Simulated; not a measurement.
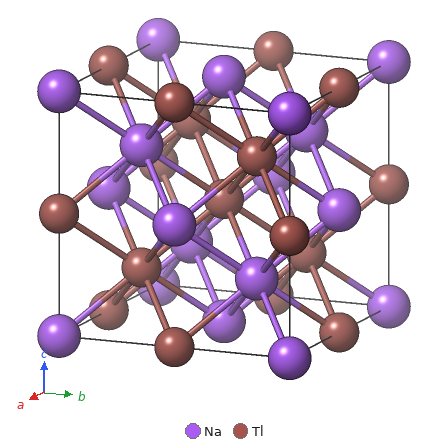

System: NaTl, space group Fd-3m (No. 227). The picture shows the conventional cell.

Structure:
```xyz
4
Lattice="0.0000 3.7353 3.7353 3.7353 0.0000 3.7353 3.7353 3.7353 0.0000" Properties=species:S:1:pos:R:3 pbc="T T T"
Na    3.7353    3.7353    3.7353
Na    5.6029    5.6029    5.6029
Tl    0.0000    0.0000    0.0000
Tl    1.8677    1.8677    1.8677
```

Calculation: periodic Kohn-Sham DFT of a crystal at fixed atoms, scaled to the stated factor times the given cell; pressure positive in compression. Level: PBEsol, no spin-orbit coupling.

| setting | value |
| --- | --- |
| method | frozen-core PAW |
| relativity | scalar |
| k mesh | 10×10×10 |
| occupations | Fermi–Dirac |
| smearing width | 0.05 eV |
| wave cutoff | 420 eV |
| PAW set | soft_2 |

V(given) is 26.06 Å³/atom.

What does the calculation give for the pressure against V/V(given)? The V/V(given) takes the values 0.96, 0.99, 1.02, 1.06.

The pressure falls from 1.143 GPa at V/V(given) 0.96 to −1.065 GPa at 1.06, and changes sign near 1.00.

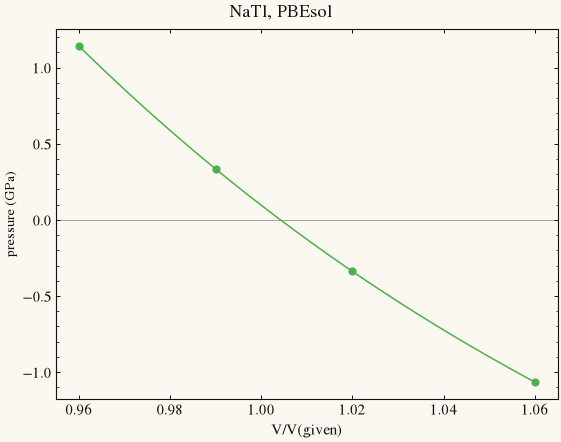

Caveats: PAW files made with PBE; no spin-orbit coupling on heavy atoms.

Time and hardware: 4 timed runs behind this (inputs of 4 atoms) took 5.8 to 7.7 s of wall time each, on one thread of AMD EPYC 7R43 (Zen 3). Launch command: `dft run input.yaml --threads 1 --pin off --max-ram 4096MiB --backend cpu --events-out ev --progress --plain --runs-dir out`. The hosts were shared, and the program was a development build.
